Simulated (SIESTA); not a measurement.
**MoS$_{2}$: 7 runs along one coordinate**

System: MoS$_{2}$ (3 atoms in the cell).
Method: Kohn-Sham DFT of a periodic cell, PBEsol, PseudoDojo 0.4 standard, converted to PSML, no spin polarisation (SIESTA 5.4.2).

The 7 runs differ only in the geometry, by an even scaling of the cell at fixed fractional positions. The structure derives from a Materials Project entry.

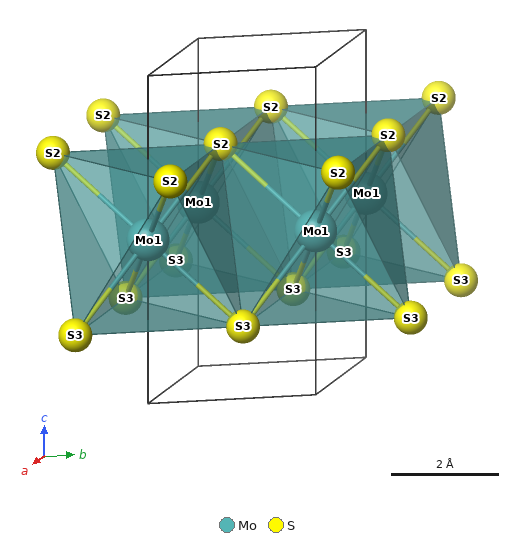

Figure 1. The structure of run 4 (polyhedral view of the cell of the calculation, seen slightly off an axis; polyhedra are completed across the faces of the cell; atoms are numbered from 1 in the order of the input). An atom can appear more than once, as a periodic image.

### Input of run 4
```
SystemName                      MoS2
SystemLabel                     MoS2
NumberOfSpecies                 2
NumberOfAtoms                   3
%block ChemicalSpeciesLabel
  1  42 Mo
  2  16 S
%endblock ChemicalSpeciesLabel

LatticeConstant                 1.0 Ang
%block LatticeVectors
     3.2274645616     0.0000000000     0.0000000000
    -1.6137322808     2.7950663001     0.0000000000
     0.0000000000     0.0000000000     6.3124734200
%endblock LatticeVectors
AtomicCoordinatesFormat         Fractional
%block AtomicCoordinatesAndAtomicSpecies
     0.0000000000     0.0000000000     0.5000000000  1  Mo
     0.6666666667     0.3333333333     0.7446806800  2  S
     0.3333333333     0.6666666667     0.2553193200  2  S
%endblock AtomicCoordinatesAndAtomicSpecies

%block kgrid.MonkhorstPack
    9   0   0  0.0
    0   9   0  0.0
    0   0   4  0.0
%endblock kgrid.MonkhorstPack
XC.Functional                   GGA
XC.Authors                      PBEsol
PAO.BasisSize                   DZP
PAO.EnergyShift                 0.003 Ry
Mesh.Cutoff                     800 Ry
OccupationFunction              FD
ElectronicTemperature           0.05 eV
MaxSCFIterations                120
SCF.MustConverge                false
SCF.Mixer.Method                Pulay
SCF.Mixer.Weight                0.25
SCF.Mixer.History               8
SCF.DM.Tolerance                5.0e-05
SCF.H.Tolerance                 1.0e-03 eV
WriteForces                     true
Charge.Mulliken                 end
%block PAO.Basis
  Mo 5
  n=4 0 2
    3.234 0.000
  n=5 0 2
    8.897 0.000
  n=4 1 2
    3.729 0.000
  n=5 1 1
    8.897
  n=4 2 2
    6.735 0.000
%endblock PAO.Basis
```

Command:
```bash
siesta < MoS2.fdf > MoS2.out 2>&1
```

Run 5 differs from it as follows:
```diff
-     3.2274645616     0.0000000000     0.0000000000
-    -1.6137322808     2.7950663001     0.0000000000
-     0.0000000000     0.0000000000     6.3124734200
+     3.2488391220     0.0000000000     0.0000000000
+    -1.6244195610     2.8135772124     0.0000000000
+     0.0000000000     0.0000000000     6.3542790981
```

### Results, with one run withheld

| run | volume per atom (Å³) | free energy per atom, from the lowest run given (meV) | pressure (GPa) |
| --- | --- | --- | --- |
| 1 | 17.843 | 25.65 | 8.75 |
| 2 | 18.222 | 9.27 | 5.14 |
| 3 | 18.602 | 0.98 | 1.90 |
| 4 | 18.982 | 0.00 | −0.98 |
| 5 | 19.361 | ? | ? |
| 6 | 19.741 | 16.87 | −5.92 |
| 7 | 20.120 | 33.47 | −8.03 |

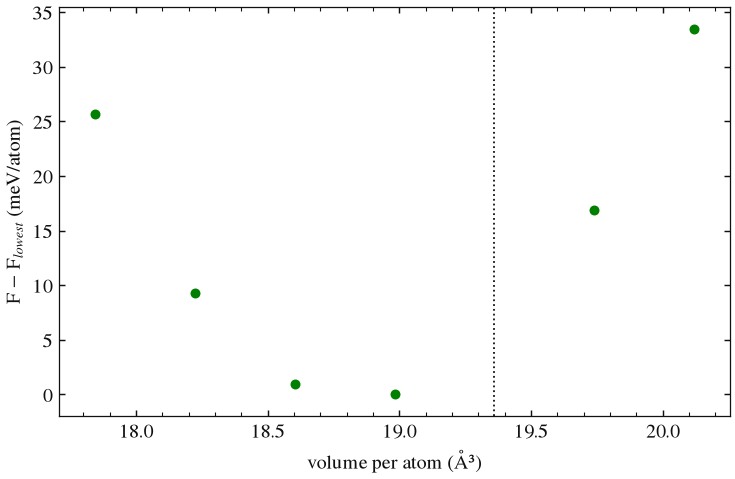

Figure 2. Free energy per atom of the runs given; the dotted line marks run 5.

Estimate the energy of run 5 from the others.

A cubic polynomial in V^(−2/3) (the Birch–Murnaghan form), fitted to the 6 runs given, misses them by at most 0.01 meV per atom. With x = V^(−2/3) − 0.14099 Å⁻², it reads F = −0.39944 − 410.01 x + 9.4117e+05 x² + 1.4266e+06 x³ (meV per atom). At run 5 it gives 5.50 meV per atom, and the run itself gives 5.52. The slope of the fit gives a pressure −dF/dV of −3.61 GPa there, and the run prints −3.60 GPa. The fit has its minimum at 18.846 Å³ per atom, where V d²F/dV² gives 142 GPa. Cell shape and fractional positions are held, so this is the stiffness under even scaling; the relaxed bulk modulus wasn't computed and can be far lower in a crystal of layers, chains or molecules like this one.

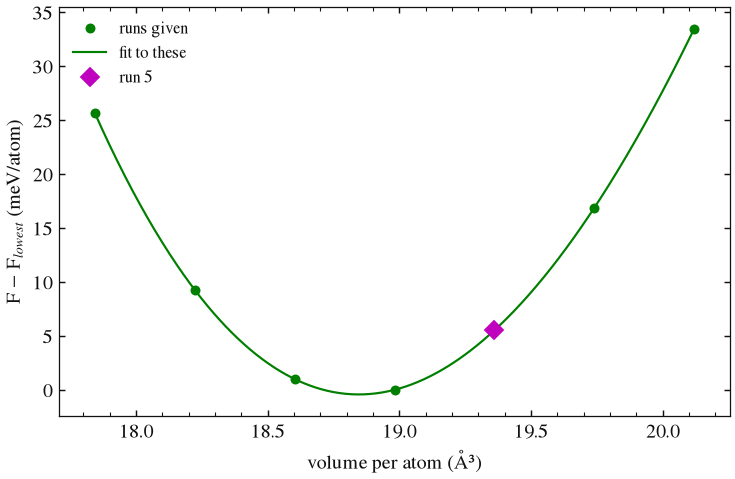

Figure 3. The fit and the withheld run.

### Some lines of the output (run 5)
```
[...]
outcell: Cell volume (Ang**3)        :     58.0836
stepf: Fermi-Dirac step function
siesta: Etot    =     -2502.667009
siesta: FreeEng =     -2502.681574
        iscf     Eharris(eV)        E_KS(eV)     FreeEng(eV)     dDmax    Ef(eV) dHmax(eV)
siesta: E_KS(eV) =            -2513.0438
siesta: E_KS - E_eggbox =     -2513.0438
siesta: Etot    =     -2513.043790
siesta: FreeEng =     -2513.052209
siesta:         Fermi =      -4.816837
siesta: Cell volume =         58.083574 Ang**3
    Orbital volume contribution        =           2.809079 eV
```

Notes: Points of doubt noted for this run: mulliken charges of long orbitals. With a small basis of atomic orbitals these values can differ much from converged plane-wave results.

Cost: 7 timed runs behind this (PBEsol single point; inputs of 3 atoms) took 59 to 65 s of wall time each (median 62 s), on one thread of Arm Neoverse V1. The hosts were shared with other jobs.
